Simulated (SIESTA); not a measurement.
## Energy of TlCl along an even scaling of the cell

System: TlCl (Fm-3m, 2 atoms in the cell).
Method: Kohn-Sham DFT of a periodic cell, PBE, PseudoDojo 0.4 standard, converted to PSML, no spin polarisation (SIESTA 5.4.2).

The 7 runs differ only in the geometry, by an even scaling of the cell at fixed fractional positions. The structure derives from a Materials Project entry.

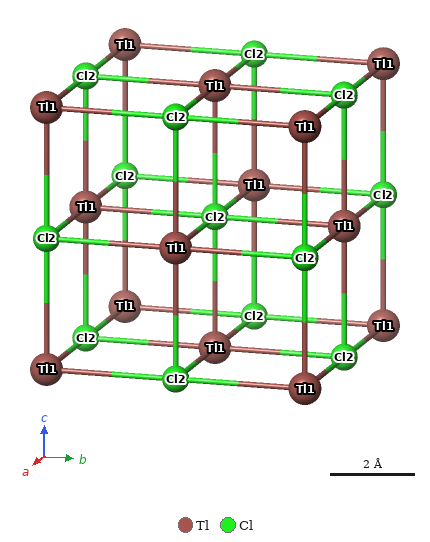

Figure 1. The structure of run 4 (ball-and-stick view of the cell 4 times as large as that of the calculation, set on its symmetry axes, seen slightly off an axis; atoms are numbered from 1 in the order of the input).

## The input of run 4
```
SystemName                      TlCl
SystemLabel                     TlCl
NumberOfSpecies                 2
NumberOfAtoms                   2
%block ChemicalSpeciesLabel
  1  81 Tl
  2  17 Cl
%endblock ChemicalSpeciesLabel
%include structure.fdf

%block kgrid.MonkhorstPack
    7   0   0  0.0
    0   7   0  0.0
    0   0   7  0.0
%endblock kgrid.MonkhorstPack
XC.Functional                   GGA
XC.Authors                      PBE
PAO.BasisSize                   DZP
PAO.EnergyShift                 0.002 Ry
Mesh.Cutoff                     800 Ry
OccupationFunction              FD
ElectronicTemperature           0.05 eV
MaxSCFIterations                120
SCF.MustConverge                false
SCF.Mixer.Method                Pulay
SCF.Mixer.Weight                0.25
SCF.Mixer.History               8
SCF.DM.Tolerance                5.0e-05
SCF.H.Tolerance                 1.0e-03 eV
WriteForces                     true
Charge.Mulliken                 end
%block PAO.Basis
  Tl 4
  n=6 0 2
    6.899 0.000
  n=6 1 2
    9.500 0.000
  n=5 2 1
    4.687
  n=6 2 1
    9.500
%endblock PAO.Basis
```

## File structure.fdf of run 4
```
LatticeConstant                 1.0 Ang
%block LatticeVectors
     0.0000000000     3.2195507644     3.2195507644
     3.2195507644     0.0000000000     3.2195507644
     3.2195507644     3.2195507644     0.0000000000
%endblock LatticeVectors
AtomicCoordinatesFormat         Fractional
%block AtomicCoordinatesAndAtomicSpecies
     0.0000000000     0.0000000000     0.0000000000  1  Tl
     0.5000000000     0.5000000000     0.5000000000  2  Cl
%endblock AtomicCoordinatesAndAtomicSpecies
```

Command:
```bash
siesta < TlCl.fdf > TlCl.out 2>&1
```

Lattice vectors (Å) and fractional positions of run 4:
```
   0.000000    3.219551    3.219551
   3.219551    0.000000    3.219551
   3.219551    3.219551    0.000000
Tl  0.000000  0.000000  0.000000
Cl  0.500000  0.500000  0.500000
```

Run 3 differs from it as follows:
```diff
-     0.0000000000     3.2195507644     3.2195507644
-     3.2195507644     0.0000000000     3.2195507644
-     3.2195507644     3.2195507644     0.0000000000
+     0.0000000000     3.1979423901     3.1979423901
+     3.1979423901     0.0000000000     3.1979423901
+     3.1979423901     3.1979423901     0.0000000000
```

## Results, with one run withheld

| run | volume per atom (Å³) | free energy per atom, from the lowest run given (meV) | pressure (GPa) | gap on the mesh (eV) |
| --- | --- | --- | --- | --- |
| 1 | 31.370 | 26.48 | 2.66 | 2.60 |
| 2 | 32.037 | 16.76 | 2.02 | 2.66 |
| 3 | 32.705 | ? | ? | ? |
| 4 | 33.372 | 4.44 | 0.98 | 2.77 |
| 5 | 34.040 | 1.31 | 0.53 | 2.82 |
| 6 | 34.707 | 0.00 | 0.14 | 2.86 |
| 7 | 35.375 | 0.18 | −0.20 | 2.90 |

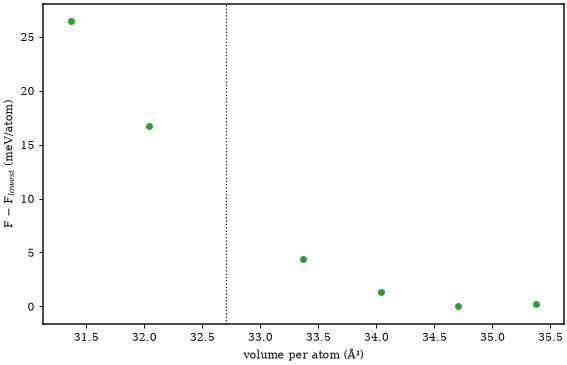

Figure 2. Free energy per atom of the runs given; the dotted line marks run 3.

Estimate the energy of run 3 from the others.

A cubic polynomial in V^(−2/3) (the Birch–Murnaghan form), fitted to the 6 runs given, misses them by at most 0.02 meV per atom. With x = V^(−2/3) − 0.09636 Å⁻², it reads F = 4.0816 + 3017.7 x + 5.5003e+05 x² + 2.775e+06 x³ (meV per atom). At run 3 it gives 9.49 meV per atom, and the run itself gives 9.51. The slope of the fit gives a pressure −dF/dV of 1.47 GPa there, and the run prints 1.47 GPa. The fit has its minimum at 34.945 Å³ per atom, where V d²F/dV² gives 18.8 GPa: the bulk modulus at this level, since symmetry fixes the shape and the positions. The gap on the mesh goes, without turning, from 2.60 eV in run 1 to 2.90 eV in run 7; run 3 has 2.71 eV. These are gaps of this functional on this mesh, which can miss the band edges; they aren't the measured gap.

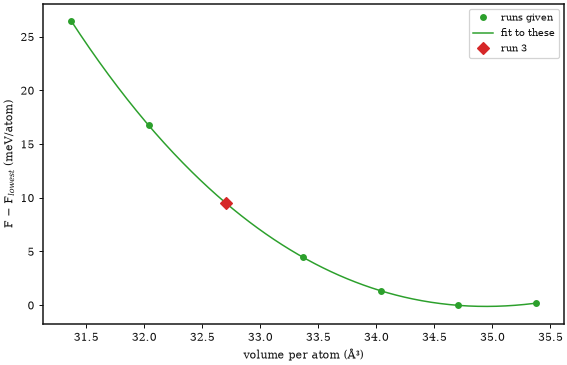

Figure 3. The fit and the withheld run.

## Some lines of the output (run 3)
```
[...]
outcell: Cell volume (Ang**3)        :     65.4097
stepf: Fermi-Dirac step function
siesta: Etot    =     -2102.153142
siesta: FreeEng =     -2102.153142
        iscf     Eharris(eV)        E_KS(eV)     FreeEng(eV)     dDmax    Ef(eV) dHmax(eV)
siesta: E_KS(eV) =            -2102.6247
siesta: E_KS - E_eggbox =     -2102.6247
siesta: Etot    =     -2102.624731
siesta: FreeEng =     -2102.624731
siesta:         Fermi =      -4.529940
siesta: Cell volume =         65.409662 Ang**3
    Orbital volume contribution        =           2.481561 eV
```

Notes: Points of doubt noted for this run: mulliken charges of long orbitals. Spin–orbit coupling is left out, which matters for Tl. With a small basis of atomic orbitals these values can differ much from converged plane-wave results.

Time and hardware: 7 timed runs behind this (PBE single point; inputs of 2 atoms) took 81 s to 1.9 min of wall time each (median 86 s), on one thread of Arm Neoverse N1. The hosts were shared, so the times are rough.
